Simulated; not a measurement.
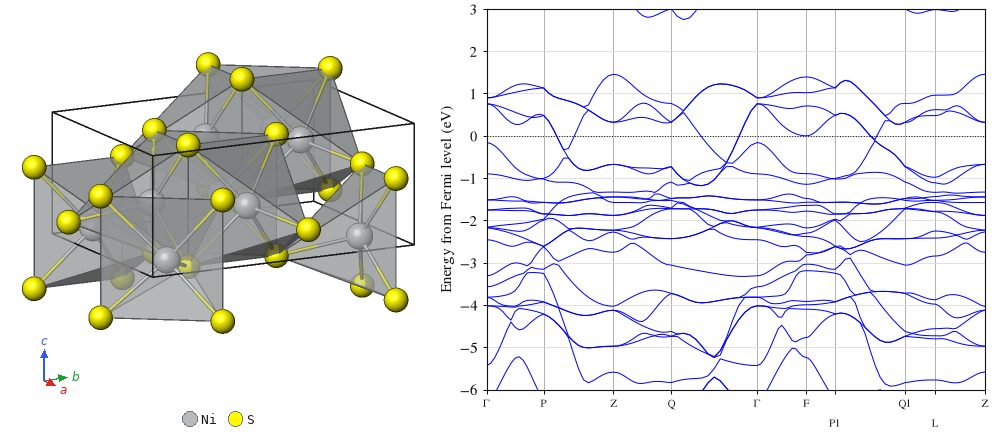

Band structure, beside the structure. Energies are counted from the Fermi level. The path runs straight from each named point to the next.

The input:

```yaml
crystal:
  lattice:
    - [4.8095, 2.7767661197, 1.0499666667]
    - [-4.8095, 2.7767661197, 1.0499666667]
    - [0.0, -5.5535322393, 1.0499666667]
  atoms:
    - { symbol: Ni, position: [0.26362, 0.00019, 0.00019], spin: 1.0 }
    - { symbol: Ni, position: [0.00019, 0.00019, 0.26362], spin: 1.0 }
    - { symbol: Ni, position: [0.00019, 0.26362, 0.00019], spin: 1.0 }
    - { symbol: S, position: [0.3916, 0.7288, 0.7288] }
    - { symbol: S, position: [0.7288, 0.7288, 0.3916] }
    - { symbol: S, position: [0.7288, 0.3916, 0.7288] }
hamiltonian:
  xc: pbesol
  pseudopotentials: { kind: paw }
magnetization:
  spin_polarized: true
kpoints:
  mp_grid: { grid: [9, 9, 9] }
  band_path:
    path:
      - [0.0, 0.0, 0.0]
      - [0.3452482545, -0.6547517455, 0.3452482545]
      - [0.5, -0.5, 0.5]
      - [0.190496509, 0.190496509, 0.190496509]
      - [0.0, 0.0, 0.0]
      - [0.5, -0.5, 0.0]
      - [0.6547517455, -0.3452482545, -0.3452482545]
      - [0.809503491, -0.190496509, -0.190496509]
      - [0.5, 0.0, 0.0]
      - [0.5, -0.5, 0.5]
    npoints: 14
scf:
  occupations: { method: fermi_dirac, width: 0.05 }
  n_extra_bands: 15
output:
  forces: true
  stress: true
  eigenvalues: true
  fatbands: true
```

System: NiS, space group R3m, 6 atoms in the primitive cell.

PBEsol, built-in PAW, collinear spin, ferromagnetic start that ends with little or no moment, no spin-orbit coupling, 9×9×9 k mesh, 420 eV cutoff, Fermi-Dirac smearing of 0.05 eV.

Does this material conduct, going by its bands?

Answer. A metal: bands cross the Fermi level along this path.

Which levels at P1 lie nearest to the Fermi level?

Answer. At P1 the nearest levels lie 1.01 eV below and 0.48 eV above the Fermi level.

The PAW data sets were made with another functional. The cell is at −8 GPa in this functional. Bands are joined in order of energy, so crossings between the computed points show as kinks or gaps. In reduced coordinates of the cell that was run, P is (0.345, −0.655, 0.345), Z is (0.5, −0.5, 0.5), Q is (0.19, 0.19, 0.19), F is (0.5, −0.5, 0), P1 is (0.655, −0.345, −0.345), Q1 is (0.81, −0.19, −0.19) and L is (0.5, 0, 0).

Run time: the PBEsol band structure behind this (6 atoms in its input) took 52 s of wall time on 2 threads of Intel Xeon 6975P-C (Granite Rapids), with a peak memory of 0.79 GiB. The command was `dft run input.yaml --threads 2 --pin off --max-ram 5632MiB --backend cpu --events-out ev --progress --plain --runs-dir out`. The host was shared with other jobs. The program was a development build.
